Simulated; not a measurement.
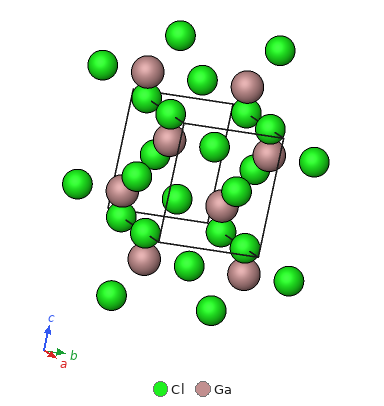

Spheres-only drawing of the structure, looking slightly off an axis. The lines enclose the simulation cell; boundary atoms appear with their images. Finite groups of bonded atoms are drawn whole.

```
CELL_PARAMETERS angstrom
0.00000 6.79849 0.00000
5.92475 -3.39925 0.00000
-1.84569 3.39925 -5.67871
ATOMIC_POSITIONS crystal
Cl 0.73690 0.00000 0.00000
Cl 0.26310 0.00000 0.00000
Cl 0.30765 0.17440 0.55910
Cl 0.69235 0.82560 0.44090
Cl 0.17873 0.55276 0.19530
Cl 0.82127 0.44724 0.80470
Ga 0.34131 0.91264 0.23002
Ga 0.65869 0.08736 0.76998
```

The numbers come from DFT, PAW plane waves, PBE, using a 420 eV plane-wave basis, Brillouin-zone sampling on a 5×5×5 mesh, Gaussian smearing of 0.16 eV, no spin polarisation.

**How are the electrons shared out in a Bader analysis?**

Ga +1.56 e; Cl -0.52 e.

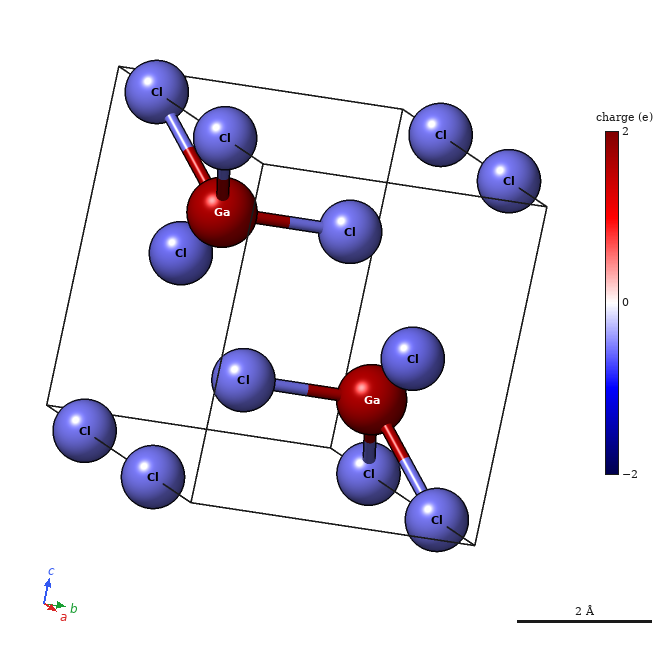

The atoms coloured by those charges.

The structure is a structure as deposited in the Crystallography Open Database, scaled to 97.5 % of the listed volume; no relaxation was done. The program was used for an electronic-structure calculation on it.

At this level of theory the cell isn't at rest (force components up to 0.8 eV/Å), so its distances can differ from those at equilibrium, the more so the softer the solid.

Timing: the run behind this (8 atoms in its input) needed 3 min on one thread of Intel Xeon Platinum 8259CL (Skylake/Cascade Lake). Launch command: `dft run input.yaml --threads 1 --pin off --max-ram 2560MiB --backend cpu --events-out ev --progress --plain --runs-dir out`. The host was shared, so the time is rough. The program was a development build.
